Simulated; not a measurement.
Input of the run:

```
crystal:
  lattice:
    - [3.8613468225, 0.0, 0.0]
    - [-1.9306734113, 3.3440244411, 0.0]
    - [0.0, 0.0, 6.338978909]
  atoms:
    - { symbol: Al, position: [0.3333333333, 0.6666666667, 8.38517e-05] }
    - { symbol: Al, position: [0.6666666667, 0.3333333333, 0.5000838517] }
    - { symbol: P, position: [0.3333333333, 0.6666666667, 0.3749161483] }
    - { symbol: P, position: [0.6666666667, 0.3333333333, 0.8749161483] }
basis:
  ecutwfc: 420
kpoints:
  mp_grid: { grid: [12, 12, 4] }
hamiltonian:
  xc: pbesol
scf:
  occupations: { method: gaussian, width: 0.02 }
output:
  eigenvalues: true
  states_by_energy: {}
checkpoint:
  read: start.run
  write: ck
  compress: false
  write_wavefunctions: false
  write_every: 100000
```

Launched with:
```bash
dft run input.yaml --threads 1 --pin off --max-ram 3072MiB --backend cpu --events-out ev --progress --plain --runs-dir out
```

What does rigid-band transport give for the Seebeck coefficient?

At 300 K and 10¹⁹ cm⁻³ the Seebeck coefficient is 355 μV/K for holes and −319 μV/K for electrons. At 300 K it goes from 552 to 57 μV/K for holes and from −514 to −61 μV/K for electrons between 10¹⁸ cm⁻³ and 10²¹ cm⁻³, so its size falls as carriers are added. At 10¹⁹ cm⁻³ the hole value goes from 355 to 514 μV/K on heating to 900 K. The largest power factor over τ is for n type at 10²¹ cm⁻³ and 900 K, about 16 × 10¹¹ W m⁻¹ K⁻² s⁻¹.

The bands are interpolated from a finite k mesh, so the values are approximate.

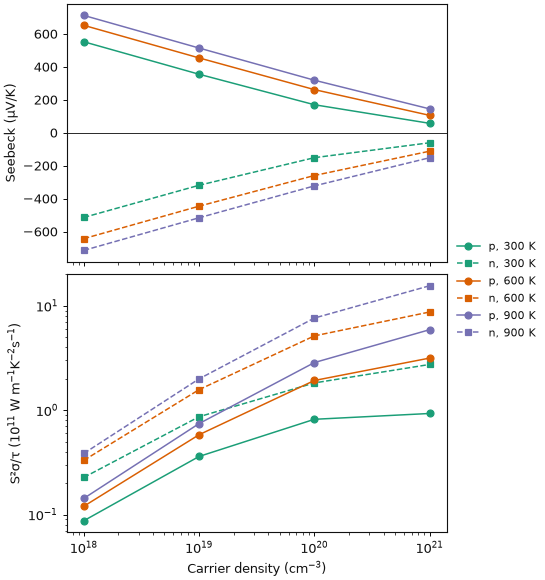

Seebeck coefficient and power factor over the relaxation time against doping (rigid bands, constant relaxation time, mean of three directions).

Time and hardware: the calculation behind this (4 atoms in its input, 2 SCF iterations) took 3.2 min on one thread of AMD EPYC 7R43 (Zen 3), with a peak memory of 0.9 GiB. The host was shared, and the program was a development build.
